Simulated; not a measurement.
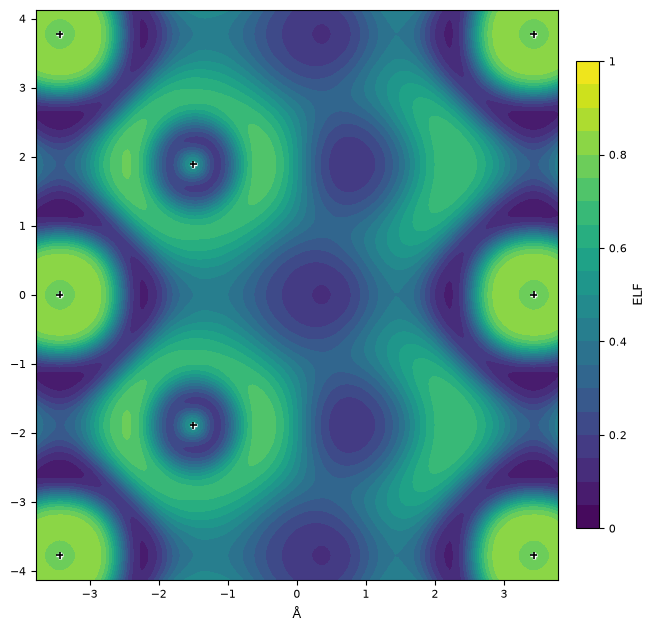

The electron localisation function on a plane through atoms (crosses mark nuclei in the plane).

Level of theory: DFT r2SCAN, scalar-relativistic, plane waves, PAW.

Candidates:
A. InSb, a = 4.58 Å, b = 4.58 Å, c = 6.28 Å, α = 90.00°, β = 90.00°, γ = 90.00°. Space group I-4m2; changed on purpose from its base cell (strain +0.000 along x and y, -0.030 along z, atoms carried along); computed pressure about 3 GPa in this cell.
B. SiGe, a = 3.90 Å, b = 3.90 Å, c = 6.45 Å, α = 90.00°, β = 90.00°, γ = 120.00°. Space group P6₃mc; a structure from a database of computed crystals, not necessarily the ambient phase.
C. HfSi, a = 6.86 Å, b = 3.78 Å, c = 5.23 Å, α = 90.00°, β = 90.00°, γ = 90.00°. Space group Pnma.

Which system is this?

Answer. Candidate C: HfSi on the (001) plane of the conventional cell, which holds Hf and Si. Hf–Si (2.70 Å): the ELF peaks at about 0.70 in the valence shell of Si, 0.9 Å from its nucleus, and is about 0.30 at the midpoint.

Time and hardware: 3 timed runs behind this (inputs of 2 to 8 atoms) needed 41 s to 5.9 min of wall time each, on 1 to 2 threads of various Arm Neoverse and Intel Xeon processors. The hosts were shared with other jobs. The program was a development build.
